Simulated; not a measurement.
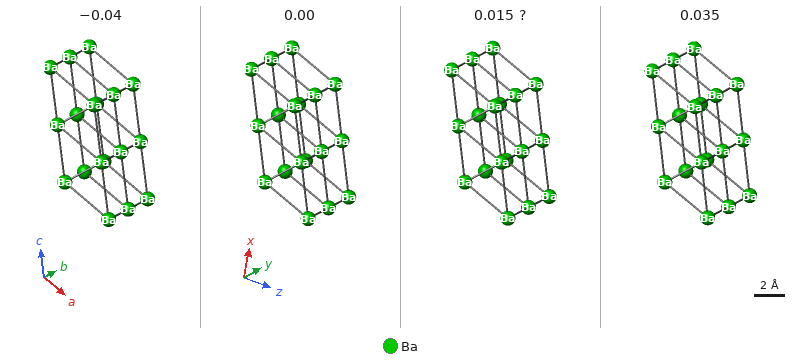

Energy scan for crystalline Ba (Im-3m), in which the cell is strained in shear in the xz plane, with the atoms kept at their fractional coordinates. x, y and z are the Cartesian axes of the input. A ball-and-stick model of the cell of the calculation, repeated 1 × 2 × 2 with one cell outlined, seen slightly off an axis.

The calculation used DFT PBE, scalar-relativistic, plane waves, PAW. (plane-wave cutoff 420 eV; k-point mesh 18 × 18 × 18; occupations gaussian; smearing width 0.15 eV; no spin polarisation). Energies (free energies at the smearing named) are counted from the relaxed crystal.

```json
{"engineering shear strain": "−0.040", "energy change (meV/atom)": "3.28"}
{"engineering shear strain": "−0.020", "energy change (meV/atom)": "0.82"}
{"engineering shear strain": "0.000", "energy change (meV/atom)": "0.00"}
{"engineering shear strain": "0.005", "energy change (meV/atom)": "0.05"}
{"engineering shear strain": "0.010", "energy change (meV/atom)": "0.21"}
{"engineering shear strain": "0.015", "energy change (meV/atom)": "?"}
{"engineering shear strain": "0.025", "energy change (meV/atom)": "1.28"}
{"engineering shear strain": "0.030", "energy change (meV/atom)": "1.85"}
{"engineering shear strain": "0.035", "energy change (meV/atom)": "2.51"}
```

**Fill in the missing row.**

A straight line between the two neighbours gives 0.57 meV/atom. A cubic through the four nearest rows (0.005, 0.010, 0.025, 0.030) gives, with Lagrange weights, (−0.3000)(0.05) + (1.0000)(0.21) + (0.5000)(1.28) + (−0.2000)(1.85) = 0.46 meV/atom. The calculation gives 0.46 meV/atom, so the cubic is right to the digits shown and the straight line 0.11 meV/atom too high, as the curve bends upwards here.

The whole profile:

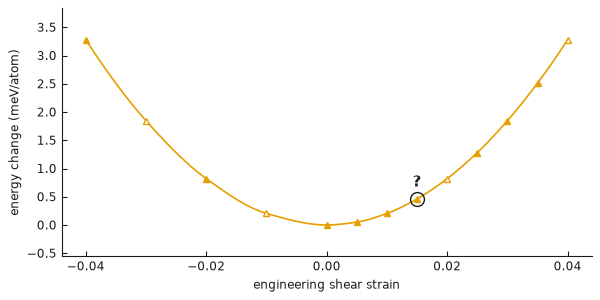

Timing: 9 of the runs behind this (PBE single point) took 4.8 to 30 s of wall time each (median 22 s), on one thread (processor not recorded). The program was a development build.
